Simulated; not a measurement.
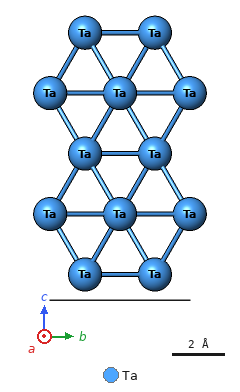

This is the input geometry for a relaxation of a slab of composition Ta (cut from the Im-3m phase). Style: ball-and-stick. Shown: the 3 × 2 repeat of the cell, outlined in the plane, without the vacuum, along the a axis.

Case: (1 1 0) slab, atoms relaxed. The slab is the (1 1 0) face of Ta.

The calculation used an electronic-structure code, DFT PBE, scalar-relativistic, plane waves, PAW.

The input:
```yaml
crystal:
  lattice:
    - [2.8741561385, 0.0, 0.0]
    - [-0.9580520462, 2.7097803943, 0.0]
    - [0.0, 0.0, 24.3869546405]
  atoms:
    - { symbol: Ta, position: [0.5, 0.5, 0.307541475] }
    - { symbol: Ta, position: [0.0, 0.0, 0.4037707375] }
    - { symbol: Ta, position: [0.5, 0.5, 0.5] }
    - { symbol: Ta, position: [0.0, 0.0, 0.5962292625] }
    - { symbol: Ta, position: [0.5, 0.5, 0.692458525] }
basis:
  ecutwfc: 420
kpoints:
  mp_grid: { grid: [13, 13, 1] }
hamiltonian:
  xc: pbe
scf:
  occupations: { method: gaussian, width: 0.1 }
output:
  forces: true
  eigenvalues: true
  write_density: true
  write_potential: true
  elf: true
  volumetric_format: npy
relax:
  adjacent_minimum: "off"
  f_tol: 0.02
  max_steps: 60
efield:
  axis: 3
  dipole_correction: true
  ramp_width: 0.04
```

Command:
```bash
dft run input.yaml --threads 1 --pin off --max-ram 2560MiB --backend cpu --events-out ev --progress --plain --runs-dir out
```

**Predict the outcome.**

Over 3 accepted moves (4 points after the start) the energy falls by 56.8 meV per cell of the calculation. The largest force component goes from 0.52 to 0.0011 eV/Å. The line search rejected the trial step at point 1 of the run, counted from 0. The largest moves, 0.11 Å, are those of Ta1 and Ta5. Ta5 goes along the normal (−c). The cell stays as it was. Among the contacts that change: Ta1–Ta2 2.874 → 2.790 Å, Ta1–Ta2 (another image) 3.319 → 3.246 Å. Among the angles between lasting bonds that change: Ta2–Ta1–Ta2 70.5° → 73.0°.

History of the run:

```json
{"step": "0", "E − E(0), meV/atom": "0.00", "largest force component, eV/Å": "0.5192", "note": ""}
{"step": "1", "E − E(0), meV/atom": "4.49", "largest force component, eV/Å": "0.7983", "note": "rejected"}
{"step": "2", "E − E(0), meV/atom": "-11.20", "largest force component, eV/Å": "0.0357", "note": ""}
{"step": "3", "E − E(0), meV/atom": "-11.26", "largest force component, eV/Å": "0.0447", "note": ""}
{"step": "4", "E − E(0), meV/atom": "-11.36", "largest force component, eV/Å": "0.0011", "note": ""}
```

After the run, drawn alike:

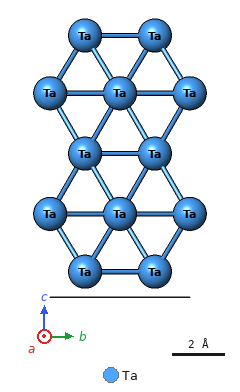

Cost: the PBE relaxation behind this (5 atoms in its input) took 2.9 min of wall time on one thread of Intel Xeon Platinum 8488C (Sapphire Rapids), with a peak memory of 0.59 GiB. The host was shared, so the time is rough. The program was a development build.
